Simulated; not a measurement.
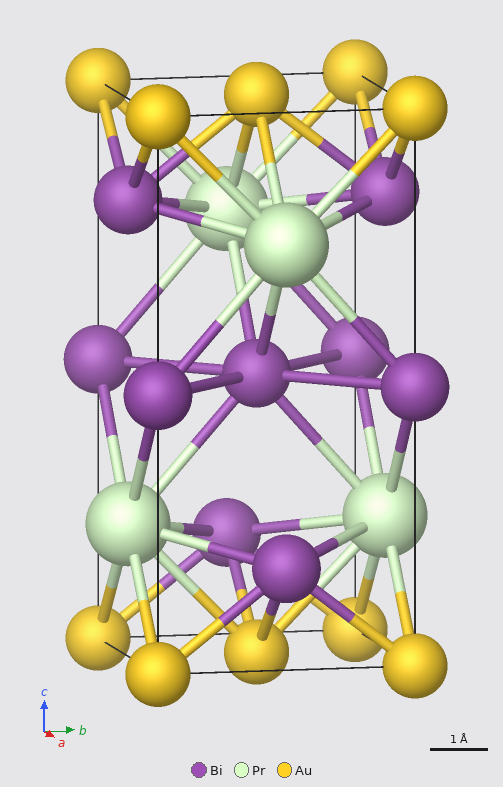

We look at a ball-and-stick model of the crystal slightly off an axis. The edges of the conventional unit cell are marked.

Unit-cell dimensions: a = 4.65 Å, b = 4.65 Å, c = 9.92 Å, α = 90.00°, β = 90.00°, γ = 90.00°.

A stick is drawn for Au–Bi up to 3.69 Å, Au–Pr up to 3.80 Å, Bi–Bi up to 3.43 Å, Bi–Pr up to 4.30 Å (cut-off distances).

Question: What composition does the cell have?

Answer: PrBi$_{2}$Au. The cell holds 2 Pr, 4 Bi, 2 Au, counting shared atoms by their share.

Question: State the space group and its number.

Answer: P4/nmm (No. 129), with Bi on 2c, Pr on 2c, Bi on 2b and Au on 2a.

Question: Does the bonding give isolated units, chains, sheets or a framework?

Answer: The bonds build a three-dimensional framework.

The picture shows a structure as deposited in the Crystallography Open Database, scaled to 101.6 % of the listed volume; the geometry isn't optimised. A calculation with the program used it as input.

Run time: the run behind this (8 atoms in its input) needed 5.8 min on one thread (processor not recorded). The program was a development build.
